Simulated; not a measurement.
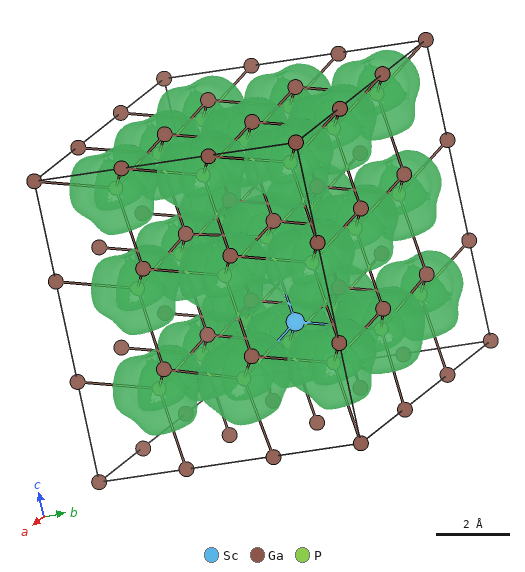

Figure 1: ScGa26P27 (cell with a defect). Isosurface of the ELF at 0.7 (green), seen slightly off an axis. Only the valence region is drawn (cores and ρ < 0.01 e/Å³ removed). Sticks mark near contacts.

The calculation used DFT PBE, scalar-relativistic, plane waves, PAW.

In a PAW calculation such maps are meaningful between the atoms, not at the nuclei.

The calculation's input:

```
crystal:
  lattice:
    - [-8.2576754654, -8.2576754654, 0.0]
    - [-8.2576754654, 0.0, -8.2576754654]
    - [0.0, -8.2576754654, -8.2576754654]
  atoms:
    - { symbol: Sc, position: [0.6666666667, 0.6666666667, 0.3333333333] }
    - { symbol: Ga, position: [0.3333333333, 0.6666666667, 0.3333333333] }
    - { symbol: Ga, position: [1.0, 0.6666666667, 0.3333333333] }
    - { symbol: Ga, position: [0.6666666667, 0.3333333333, 0.3333333333] }
    - { symbol: Ga, position: [0.3333333333, 0.3333333333, 0.3333333333] }
    - { symbol: Ga, position: [1.0, 0.3333333333, 0.3333333333] }
    - { symbol: Ga, position: [0.6666666667, 1.0, 0.3333333333] }
    - { symbol: Ga, position: [0.3333333333, 1.0, 0.3333333333] }
    - { symbol: Ga, position: [1.0, 1.0, 0.3333333333] }
    - { symbol: Ga, position: [0.6666666667, 0.6666666667, 0.0] }
    - { symbol: Ga, position: [0.3333333333, 0.6666666667, 0.0] }
    - { symbol: Ga, position: [1.0, 0.6666666667, 0.0] }
    - { symbol: Ga, position: [0.6666666667, 0.3333333333, 0.0] }
    - { symbol: Ga, position: [0.3333333333, 0.3333333333, 0.0] }
    - { symbol: Ga, position: [1.0, 0.3333333333, 0.0] }
    - { symbol: Ga, position: [0.6666666667, 1.0, 0.0] }
    - { symbol: Ga, position: [0.3333333333, 1.0, 0.0] }
    - { symbol: Ga, position: [1.0, 1.0, 0.0] }
    - { symbol: Ga, position: [0.6666666667, 0.6666666667, 0.6666666667] }
    - { symbol: Ga, position: [0.3333333333, 0.6666666667, 0.6666666667] }
    - { symbol: Ga, position: [1.0, 0.6666666667, 0.6666666667] }
    - { symbol: Ga, position: [0.6666666667, 0.3333333333, 0.6666666667] }
    - { symbol: Ga, position: [0.3333333333, 0.3333333333, 0.6666666667] }
    - { symbol: Ga, position: [1.0, 0.3333333333, 0.6666666667] }
    - { symbol: Ga, position: [0.6666666667, 1.0, 0.6666666667] }
    - { symbol: Ga, position: [0.3333333333, 1.0, 0.6666666667] }
    - { symbol: Ga, position: [1.0, 1.0, 0.6666666667] }
    - { symbol: P, position: [0.5833333333, 0.5833333333, 0.5833333333] }
    - { symbol: P, position: [0.25, 0.5833333333, 0.5833333333] }
    - { symbol: P, position: [0.9166666667, 0.5833333333, 0.5833333333] }
    - { symbol: P, position: [0.5833333333, 0.25, 0.5833333333] }
    - { symbol: P, position: [0.25, 0.25, 0.5833333333] }
    - { symbol: P, position: [0.9166666667, 0.25, 0.5833333333] }
    - { symbol: P, position: [0.5833333333, 0.9166666667, 0.5833333333] }
    - { symbol: P, position: [0.25, 0.9166666667, 0.5833333333] }
    - { symbol: P, position: [0.9166666667, 0.9166666667, 0.5833333333] }
    - { symbol: P, position: [0.5833333333, 0.5833333333, 0.25] }
    - { symbol: P, position: [0.25, 0.5833333333, 0.25] }
    - { symbol: P, position: [0.9166666667, 0.5833333333, 0.25] }
    - { symbol: P, position: [0.5833333333, 0.25, 0.25] }
    - { symbol: P, position: [0.25, 0.25, 0.25] }
    - { symbol: P, position: [0.9166666667, 0.25, 0.25] }
    - { symbol: P, position: [0.5833333333, 0.9166666667, 0.25] }
    - { symbol: P, position: [0.25, 0.9166666667, 0.25] }
    - { symbol: P, position: [0.9166666667, 0.9166666667, 0.25] }
    - { symbol: P, position: [0.5833333333, 0.5833333333, 0.9166666667] }
    - { symbol: P, position: [0.25, 0.5833333333, 0.9166666667] }
    - { symbol: P, position: [0.9166666667, 0.5833333333, 0.9166666667] }
    - { symbol: P, position: [0.5833333333, 0.25, 0.9166666667] }
    - { symbol: P, position: [0.25, 0.25, 0.9166666667] }
    - { symbol: P, position: [0.9166666667, 0.25, 0.9166666667] }
    - { symbol: P, position: [0.5833333333, 0.9166666667, 0.9166666667] }
    - { symbol: P, position: [0.25, 0.9166666667, 0.9166666667] }
    - { symbol: P, position: [0.9166666667, 0.9166666667, 0.9166666667] }
  host:
    lattice:
      - [0.0, 2.7525584885, 2.7525584885]
      - [2.7525584885, 0.0, 2.7525584885]
      - [2.7525584885, 2.7525584885, 0.0]
    atoms:
      - { symbol: Ga, position: [0.0, 0.0, 0.0] }
      - { symbol: P, position: [0.25, 0.25, 0.25] }
basis:
  ecutwfc: 420
  xc_grid: 2
kpoints:
  mp_grid: { grid: [2, 2, 2], shift: [0.0, 0.0, 0.0] }
hamiltonian:
  xc: pbe
scf:
  occupations: { method: gaussian, width: 0.02 }
output:
  forces: true
  stress: false
  eigenvalues: true
  charged_corrections: { defect_position: [0.66666667, 0.66666667, 0.33333333] }
  write_density: true
  write_potential: true
  elf: true
  volumetric_format: npy
relax:
  adjacent_minimum: "off"
  f_tol: 0.03
  max_steps: 40
```

Launched as:

```sh
dft run input.yaml --threads 8 --pin off --max-ram 16384MiB --backend cpu --events-out ev --progress --plain --runs-dir out
```

The fields are those of the run's last geometry, not of the input's.

Describe the localisation domains.

At this value the surface marks out 27 regions on P in which the atom's valence shell and bonds are merged, counted in one cell of 54 atoms. Any copies at cell faces, edges or corners count once. Along the contacts the grid gives the following. Ga–P (2.36 Å): the ELF peaks at about 0.90 in the valence shell of P, 0.9 Å from its nucleus, and is about 0.75 at the midpoint. Sc–P (2.51 Å): the ELF peaks at about 0.95 in the valence shell of P, 0.9 Å from its nucleus, and is about 0.65 at the midpoint.

Does the calculation give a band gap?

It is gapped, with a Kohn–Sham gap of 1.5 eV at the computed k-points (the band edges may lie off the mesh, which would make the gap smaller).

Timing: the PBE relaxation behind this (54 atoms in its input) needed 68 s of wall time on 8 threads of Arm Neoverse V1, with a peak memory of 4.9 GiB. The machine was shared, and the program was a development build.
